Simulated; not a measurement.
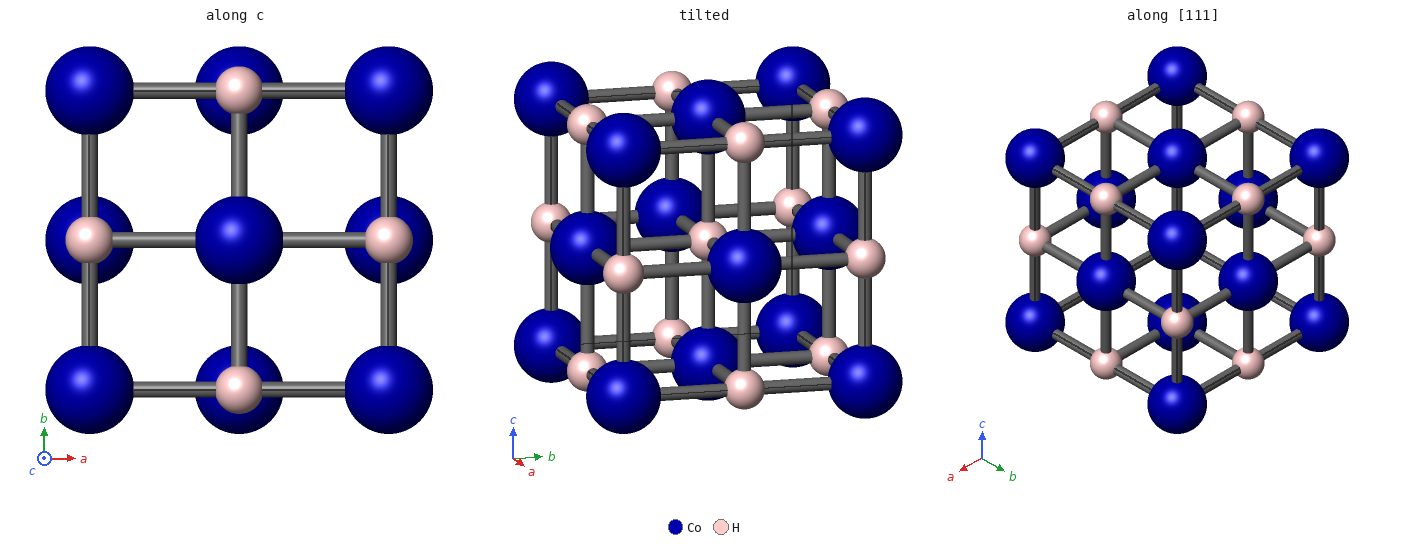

We look at a ball-and-stick model of the crystal along the c axis, slightly off an axis and along [111]. The box is the conventional unit cell; atoms on or close to its faces, edges and corners are drawn wherever they repeat.

Q: What composition does the cell have?

A: CoH. The cell holds 4 Co, 4 H, counting shared atoms by their share.

Q: Structure type?

A: Rock salt (NaCl type).

Q: What is H bonded to?

A: Six Co in an octahedral arrangement.

The model was built from a structure listed in the Materials Project. Earlier steps of the study, as a rule a relaxation of our own, may have changed the cell and positions, so they can lie some per cent off the listed ones. The program was used for an electronic-structure calculation on it.

Time and hardware: the run behind this (2 atoms in its input) took 97 s on 2 threads of Arm Neoverse V1, with a peak memory of 0.66 GiB. The host was shared, so the time is rough. The program was a development build.
